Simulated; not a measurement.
System: Cu, space group P-3m1 (No. 164).

Starting cell:
```yaml
crystal:
  lattice:
    - [2.50366, 0.00000, 0.00000]
    - [-1.25183, 2.16823, 0.00000]
    - [0.00000, 0.00000, 24.57559]
  atoms:
    - { symbol: Cu, position: [0.33333, 0.66667, 0.71039] }
    - { symbol: Cu, position: [0.66667, 0.33333, 0.54201] }
    - { symbol: Cu, position: [0.00000, 0.00000, 0.62624] }
    - { symbol: Cu, position: [0.33333, 0.66667, 0.45799] }
    - { symbol: Cu, position: [0.66667, 0.33333, 0.28961] }
    - { symbol: Cu, position: [0.00000, 0.00000, 0.37376] }
```

Method: plane-wave DFT, no spin polarisation; energies at scaled volumes of the given cell, shape and fractions fixed, counted from the fit's minimum, third-order Birch-Murnaghan fit. Level: PBE with D4.

```json
{"setting": "k mesh", "value": "12×12×2"}
{"setting": "occupations", "value": "Fermi–Dirac"}
{"setting": "smearing width", "value": "0.02 eV"}
{"setting": "potentials", "value": "built-in PAW"}
{"setting": "wave cutoff", "value": "420 eV"}
{"setting": "density cutoff", "value": "1680 eV"}
```

What does the calculation give for the energy and pressure against volume? The volume takes the values 20.90, 21.35, 21.79, 22.23, 22.68, 23.12, 23.57 Å³/atom.

A third-order Birch–Murnaghan fit gives V0 = 22.33 Å³/atom, B0 = 76.2 GPa and B′ = 5.3. The energy is 25.10 meV/atom at volume 20.90 Å³/atom and 14.54 meV/atom at 23.57 Å³/atom; the lowest computed point is at volume 22.23 Å³/atom (0.12 meV/atom). The pressure falls from 6.03 GPa at volume 20.90 Å³/atom to −3.58 GPa at 23.57 Å³/atom, and changes sign near 22.34 Å³/atom.

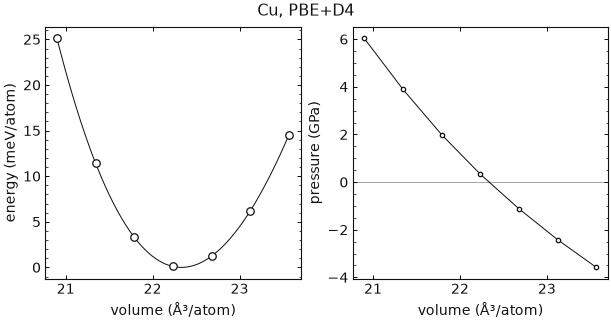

Limits of the calculation: the atomic fractions, and in a volume scan the shape, are frozen while scaling, which makes layered, chain and framework solids too stiff.

Run time: a run of the PBE+D4 equation of state behind this (6 atoms in its input) took 3.3 min (wall time) on 2 threads of AMD EPYC (Zen 3). The host was shared with other jobs. The program was a development build.
